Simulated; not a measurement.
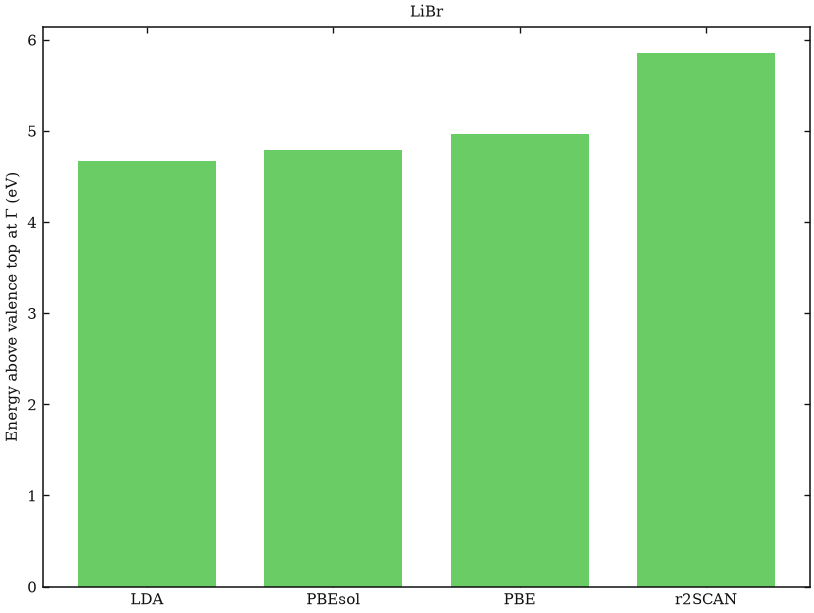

Lowest conduction level at Γ, counted from the valence-band top at Γ, by several methods on one cell of rocksalt LiBr, space group Fm-3m (No. 225), 2 atoms in the primitive cell; cubic a = 5.489 Å. All runs are without spin-orbit coupling and carry no moments.

How do the methods rank at Γ?

From low to high: LDA 4.67, PBEsol 4.79, PBE 4.97, r2SCAN 5.85 eV.

| method | program | Γ (eV) |
| --- | --- | --- |
| LDA | LAPW | 4.67 |
| PBEsol | LAPW | 4.79 |
| PBE | LAPW | 4.97 |
| r2SCAN | LAPW | 5.85 |

Settings. LDA: all-electron LAPW, 8×8×8 k mesh, Fermi-Dirac smearing of 0.03 eV. PBEsol: all-electron LAPW, 8×8×8 k mesh, Fermi-Dirac smearing of 0.03 eV. PBE: all-electron LAPW, 8×8×8 k mesh, Fermi-Dirac smearing of 0.03 eV. r2SCAN: all-electron LAPW, 8×8×8 k mesh, Fermi-Dirac smearing of 0.03 eV.

Spin-orbit coupling is left out, which matters for Br. LDA, GGA and most meta-GGA functionals understate gaps.

Run times: 4 timed runs behind this (inputs of 2 atoms) needed 4 to 6.5 s of wall time each, on one thread of Arm Neoverse V1 (where recorded). Some hosts were shared with other jobs. The program was a development build.
